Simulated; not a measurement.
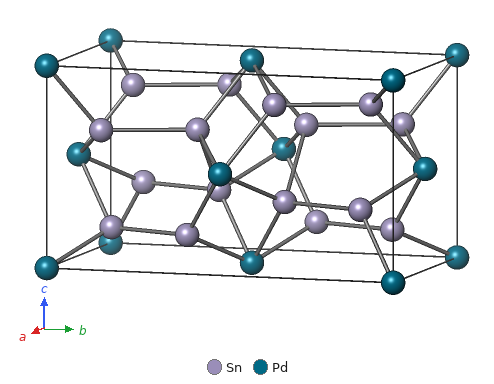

Shown here is a ball-and-stick view of the crystal, taken slightly off an axis. Lines trace the edges of the conventional unit cell. Cell: a = 6.44 Å, b = 11.43 Å, c = 6.40 Å, α = 90.00°, β = 90.00°, γ = 90.00°.

The model was built from a structure as deposited in the Crystallography Open Database. Earlier steps of the study, as a rule a relaxation of our own, may have changed the cell and positions, so they can lie some per cent off the listed ones. The program was used for an electronic-structure calculation on it.

**What is this?**

Its composition is Sn4Pd. It belongs to space group Ccce (No. 68) and has a base-centred orthorhombic lattice. Cell content: 16 Sn, 4 Pd, that is 4 formula units. Coordination numbers (contacts within bonding distance): Sn 4 and Pd 8.

The calculation used DFT PBEsol, scalar-relativistic, plane waves, PAW, with E_cut = 420 eV, k-points about 0.19 Å⁻¹ apart, Gaussian smearing of 0.1 eV, no spin polarisation.

**Classify it as metallic or gapped, with the value.**

A metal: bands cross the Fermi level.

**What are the atomic charges by Bader's partition?**

Sn +0.21 e; Pd -0.84 e.

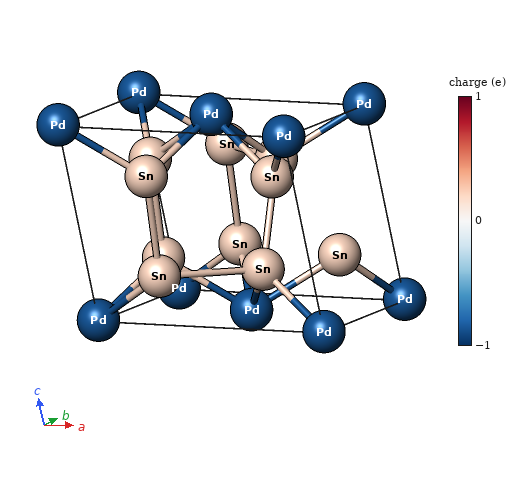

The atoms coloured by those charges. The run's cell of 10 atoms is drawn in a reduced setting, so axes and origin can differ from the first picture.

**Is the structure relaxed at this level of theory?**

Yes. All forces vanish to within 0.01 eV/Å. The pressure is 0.0 GPa, close to zero.

Time and hardware: a run of the PBEsol single point behind this (10 atoms in its input) took 7.7 min of wall time on 2 threads of Arm Neoverse V2, with a peak memory of 2.1 GiB. Launch command: `dft run input.yaml --threads 2 --pin off --max-ram 5120MiB --backend cpu --events-out ev --progress --plain --runs-dir out`. The host was shared with other jobs. The program was a development build.
